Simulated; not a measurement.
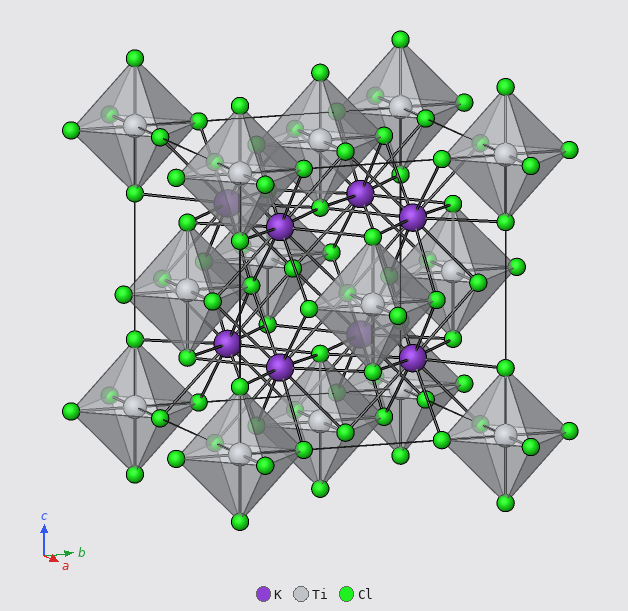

Polyhedral drawing of the structure, looking slightly off an axis. The wireframe shows the conventional unit cell. Some neighbours outside the box are added.

The cell measures a = 9.792 Å, b = 9.792 Å, c = 9.792 Å, α = 90.00°, β = 90.00°, γ = 90.00°.

The composition is K2TiCl6.

Question: State the lattice type.

Answer: Face-centred cubic.

Question: How many neighbours does Ti have, and of what kind?

Answer: Six Cl in an octahedral arrangement at about 2.4 Å.

Question: Describe the environment of the K atoms.

Answer: Twelve Cl in a cuboctahedral arrangement at about 3.5 Å.

Question: Identify the polyhedra and their connectivity.

Answer: The polyhedra are TiCl6 octahedra; they share no atoms with one another.

The initial geometry was a structure as deposited in the Crystallography Open Database. The atoms were relaxed in a fixed cell with the program, DFT, PBE, plane-wave PAW, scalar-relativistic.

The run behind this (9 atoms in its input) took 11 s (wall time) on one thread of Arm Neoverse V2. Command: `dft run input.yaml --threads 1 --pin off --max-ram 2560MiB --backend cpu --events-out ev --progress --plain --runs-dir out`. The host was shared, so the time is rough. The program was a development build.
